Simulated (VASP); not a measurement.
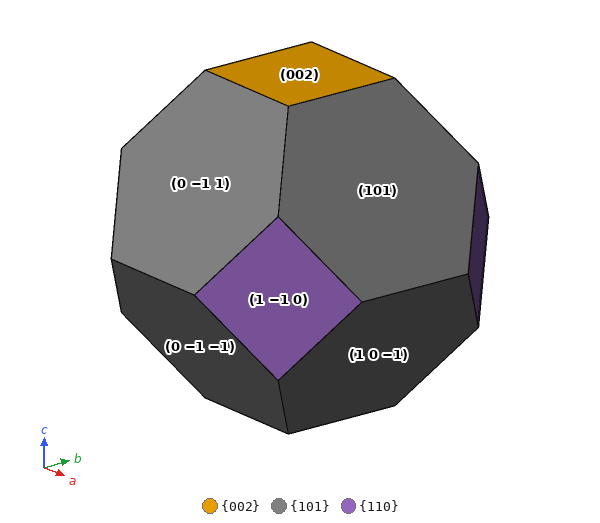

ZrO2, space group P4_2/nmc (No. 137), a = 3.628 Å, b = 3.628 Å, c = 5.295 Å, α = 90.00°, β = 90.00°, γ = 90.00°. Crystal habit computed by the BFDH rule (growth rate of a face proportional to 1/d, systematic absences taken into account). This is a geometric estimate, not an energy calculation. Source: coordinates from a relaxation with VASP Kohn-Sham DFT of a periodic cell, BLYP with D3, VASP PAW PBE potentials, recommended in VASP. Forms under 0.4 % of the area are left out.

**Which form makes up most of the surface, and how much?**

{101}, with 8 faces and about 78 % of the area; its spacing is d = 2.993 Å.

**List the forms with their spacings and shares.**

```csv
form,faces,d (Å),share of area (%)
{101},8,2.993,77.5
{110},4,2.565,13.9
{002},2,2.648,8.6
```

Cost: the BLYP+D3 cell relaxation behind this (6 atoms in its input) took 7.8 min of wall time on one MPI rank of Intel Xeon 6975P-C (Granite Rapids). The command was `mpirun -np 1 vasp_std > vasp.out`. The host was shared with other jobs, which can slow a run.
